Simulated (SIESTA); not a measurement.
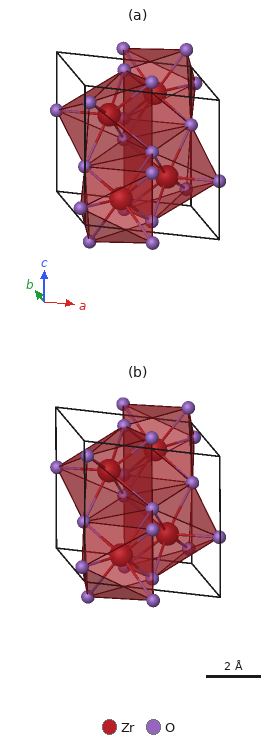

The structure of a crystal of ZrO2 (set up in P2_1/c) before (top) and after (bottom) a relaxation, at one scale.

The picture is a polyhedral view of the cell of the calculation, seen slightly off an axis.

The run lets cell and atoms move.

Theory: Kohn-Sham DFT of a periodic cell, PBE, PseudoDojo 0.4 standard, converted to PSML (SIESTA 5.4.2).

Input
```
SystemName                      ZrO2
SystemLabel                     ZrO2
NumberOfSpecies                 2
NumberOfAtoms                   12
%block ChemicalSpeciesLabel
  1  40 Zr
  2   8 O
%endblock ChemicalSpeciesLabel

LatticeConstant                 1.0 Ang
%block LatticeVectors
     5.1487000000     0.0000000000     0.0000000000
     0.0000000000     5.2023000000     0.0000000000
    -0.8477618041     0.0000000000     5.2551587544
%endblock LatticeVectors
AtomicCoordinatesFormat         Fractional
%block AtomicCoordinatesAndAtomicSpecies
     0.2762000000     0.4603000000     0.7090000000  1  Zr
     0.7238000000     0.9603000000     0.7910000000  1  Zr
     0.7238000000     0.5397000000     0.2910000000  1  Zr
     0.2762000000     0.0397000000     0.2090000000  1  Zr
     0.0694000000     0.1685000000     0.8463000000  2  O
     0.9306000000     0.6685000000     0.6537000000  2  O
     0.9306000000     0.8315000000     0.1537000000  2  O
     0.0694000000     0.3315000000     0.3463000000  2  O
     0.4490000000     0.7441000000     0.9792000000  2  O
     0.5510000000     0.2441000000     0.5208000000  2  O
     0.5510000000     0.2559000000     0.0208000000  2  O
     0.4490000000     0.7559000000     0.4792000000  2  O
%endblock AtomicCoordinatesAndAtomicSpecies

%block kgrid.MonkhorstPack
    4   0   0  0.0
    0   4   0  0.0
    0   0   4  0.0
%endblock kgrid.MonkhorstPack
XC.Functional                   GGA
XC.Authors                      PBE
PAO.BasisSize                   DZP
PAO.EnergyShift                 0.003 Ry
Mesh.Cutoff                     800 Ry
OccupationFunction              FD
ElectronicTemperature           0.05 eV
MaxSCFIterations                120
SCF.MustConverge                false
SCF.Mixer.Method                Pulay
SCF.Mixer.Weight                0.25
SCF.Mixer.History               8
SCF.DM.Tolerance                5.0e-05
SCF.H.Tolerance                 1.0e-03 eV
WriteForces                     true
Charge.Mulliken                 end
MD.TypeOfRun                    Broyden
MD.Steps                        40
MD.MaxForceTol                  0.02 eV/Ang
MD.MaxDispl                     0.1 Ang
WriteCoorStep                   true
AtomCoorFormatOut               Fractional
MD.VariableCell                 true
MD.MaxStressTol                 0.1 GPa
Target.Pressure                 5 GPa
%block PAO.Basis
  Zr 5
  n=4 0 2
    3.497 0.000
  n=5 0 2
    9.041 0.000
  n=4 1 2
    4.057 0.000
  n=5 1 1
    9.041
  n=4 2 2
    7.356 0.000
%endblock PAO.Basis
```

Command:
```bash
siesta ZrO2.fdf > ZrO2.out 2>&1
```

**Summarise the run.**

The run was cut off at its time limit before it had confirmed the relaxation, so the last structure need not be the relaxed one. Over 18 geometry steps the energy falls by 0.154 eV per cell of the calculation. With the target pressure of 5 GPa, the enthalpy E + pV changes by −49.1 meV per cell of the calculation. Largest force component: 0.25 eV/Å at the start, 0.021 eV/Å at the end. Pressure: 10.47 GPa at the start and 4.86 GPa at the end. The largest moves relative to the cell, 0.12 Å, are those of O atoms. By element the largest moves are O 0.12 Å, Zr 0.02 Å. Cell: a 5.149 → 5.193 Å (+0.9 %), b 5.202 → 5.227 Å (+0.5 %), c 5.323 → 5.386 Å (+1.2 %), β 99.2° → 99.7°. Volume +2.4 %. Some distances before and after: Zr–Zr 3.474 → 3.535 Å, O–Zr 2.236 → 2.275 Å, Zr–Zr 3.346 → 3.380 Å, O–Zr 2.064 → 2.093 Å. The space group stays P2_1/c (No. 14).

Timing: the PBE cell relaxation behind this (12 atoms in its input) was stopped at its time limit after 42 min of wall time on one thread of Arm Neoverse V2. The host was shared with other jobs.
